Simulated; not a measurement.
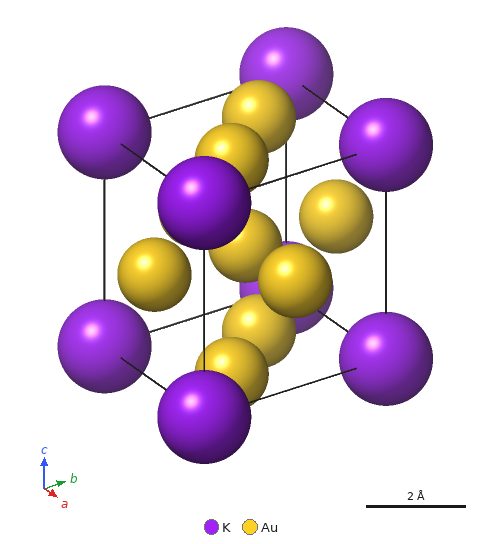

Drawn in the spheres-only manner and seen slightly off an axis. The parallelepiped is the conventional unit cell.

KAu5, CaCu₅ type, space group P6/mmm (No. 191), a = 5.821 Å, b = 5.821 Å, c = 4.524 Å, α = 90.00°, β = 90.00°, γ = 120.00°. Provenance: a structure as deposited in the Crystallography Open Database. Earlier steps of the study may have refined or changed the cell and positions. It went into a calculation with the program.

This one geometry was computed with an electronic-structure code (DFT, plane waves, PAW) at four levels of theory: PBE with spin-orbit coupling, PBEsol, PBE and r2SCAN.

Question: Which level gives the highest pressure at this volume, and what does that say about its equilibrium volume?

Answer: Highest: PBE (0.0 GPa), which points to the largest equilibrium volume. Lowest, with the smallest volume: PBEsol (-5.2 GPa). Levels within 0.5 GPa of each other can't be told apart.

Question: How does the band gap change with the level of theory?

Answer: All levels give a metal.

Question: Collect the results in a table.

Answer:
| level | cutoff (eV) | k-mesh of the run's cell | gap (eV) | pressure (GPa) |
| --- | --- | --- | --- | --- |
| PBE with spin-orbit coupling | 420 | 9×9×8 | metal | -1.0 |
| PBEsol | 420 | 9×9×8 | metal | -5.2 |
| PBE | 420 | 9×9×8 | metal | 0.0 |
| r2SCAN | 500 | 9×9×8 | metal | -2.8 |

Gaps are taken on the k-mesh or band path of each run.

Wall times with 6 atoms in the input: PBE single point, 2.1 min; PBEsol single point, 2.4 min; r2SCAN single point, 3.4 min; PBE single point with spin-orbit coupling, 10 min. They ran on one thread of Arm Neoverse V2. The times give a sense of scale, and aren't a controlled comparison. The hosts were shared, and the program was a development build.
